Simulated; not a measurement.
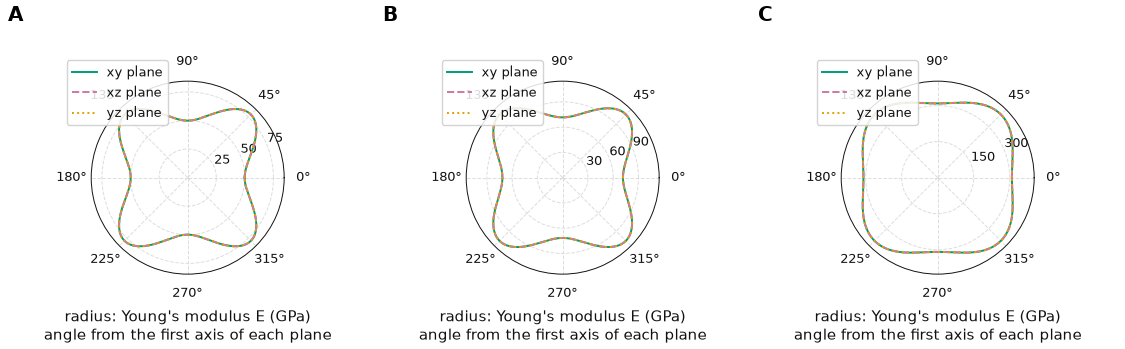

Each panel shows the Young's modulus as a function of direction in the xy, xz and yz planes for one of these solids: AlAs, F-43m (No. 216), 22.7 Å³/atom; BP, F-43m (No. 216), 11.7 Å³/atom; ZnSe, F-43m (No. 216), 22.8 Å³/atom.

How it was computed, with an electronic-structure code: plane-wave DFT, no spin polarisation; elastic constants in Voigt order on the axes of the given cell. Level: PBEsol.

> Match the panels to the solids.

A is ZnSe (E along x, y, z: 49.8, 49.8, 49.8 GPa); B is AlAs (E along x, y, z: 71.6, 71.6, 71.6 GPa); C is BP (E along x, y, z: 309, 309, 309 GPa).

Run times: 3 timed runs behind this (PBEsol elastic-constant; inputs of 2 atoms) took 4.8 to 22 s of wall time each, on 2 threads of Arm Neoverse V2 or Intel Xeon at 2.7 GHz. The hosts were shared, and the program was a development build.
